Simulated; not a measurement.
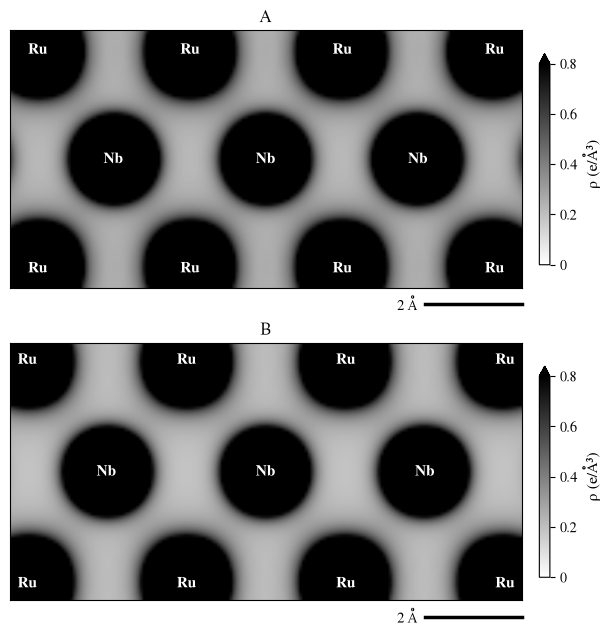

NbRu. The valence pseudo-density of two cells that differ in size and shape, on the (101) plane of each (indices in the axes of the calculation cell), at one length scale and on one colour scale: B has 17.4 Å³ an atom and A 15.9.

Space group P4/mmm; computed without spin polarisation.

Computed with DFT r2SCAN, scalar-relativistic, plane waves, PAW.

The density is the valence pseudo-density of a PAW calculation; it isn't the true density close to the nuclei.

What changes from the larger cell to the smaller?

From the larger cell to the smaller, one Nb–Nb contact goes from 3.28 to 3.14 Å, and the density at its midpoint from 0.19 to 0.22 e/Å³; Ru–Ru goes from 3.28 to 3.14 Å, and the density at its midpoint from 0.21 to 0.26 e/Å³; Nb–Ru goes from 2.83 to 2.74 Å, and the density at its midpoint from 0.3 to 0.34 e/Å³; the pressure goes from −20 to −2.0 GPa.

Of two timed runs behind this (r2SCAN single point; inputs of 2 atoms), the shorter took 35 s of wall time and the longer 37 s, on one thread of Arm Neoverse V1. The hosts were shared, and the program was a development build.
